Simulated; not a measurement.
Given this structure:

```cif
data_structure
_symmetry_space_group_name_H-M 'P 1'
_symmetry_Int_Tables_number 1
_cell_length_a 4.0134
_cell_length_b 4.0134
_cell_length_c 24.0947
_cell_angle_alpha 90.000
_cell_angle_beta 90.000
_cell_angle_gamma 90.000
_cell_volume 388.10
loop_
_atom_site_label
_atom_site_type_symbol
_atom_site_fract_x
_atom_site_fract_y
_atom_site_fract_z
_atom_site_occupancy
Ge1 Ge 0.00000 0.50000 0.35219 1
Ge2 Ge 0.00000 0.00000 0.41108 1
Ge3 Ge 0.50000 0.00000 0.46997 1
Ge4 Ge 0.50000 0.50000 0.52861 1
Ge5 Ge 0.00000 0.50000 0.58852 1
Ge6 Ge 0.00000 0.00000 0.64781 1
```

Q: Describe what this structure looks like.

A: The element is germanium. The cell holds six atoms. The contacts within bonding distance build Ge layers parallel to (001).

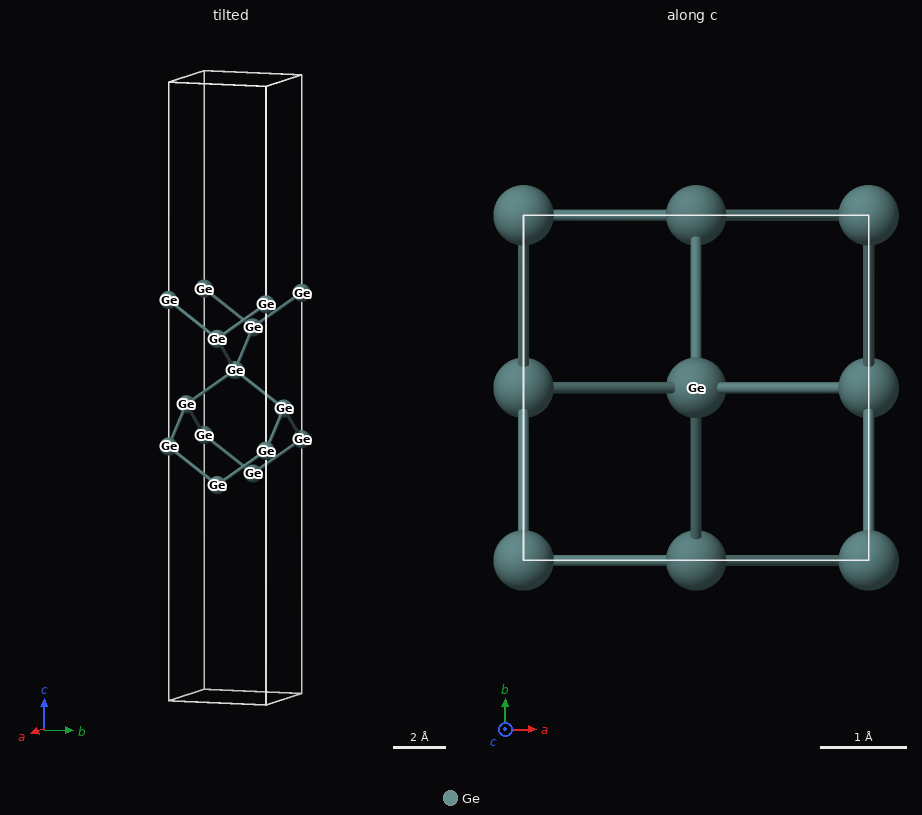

An orthographic ball-and-stick view of the structure, slightly off an axis and along the c axis. The lines enclose the simulation cell; boundary atoms appear with their images.

The structure was taken from a structure based on an entry of the Crystallography Open Database, from which, or from its relaxed cell, a slab was cut. The atoms were relaxed in a fixed cell with DFT PBEsol, scalar-relativistic, plane waves, PAW, but for three held in place.

A run of the PBEsol relaxation behind this (6 atoms in its input) needed 33 s of wall time on 2 threads of Intel Xeon Platinum 8375C (Ice Lake), with a peak memory of 0.74 GiB. Command: `dft run input.yaml --threads 2 --pin off --max-ram 5120MiB --backend cpu --events-out ev --progress --plain --runs-dir out`. The host was shared, and the program was a development build.
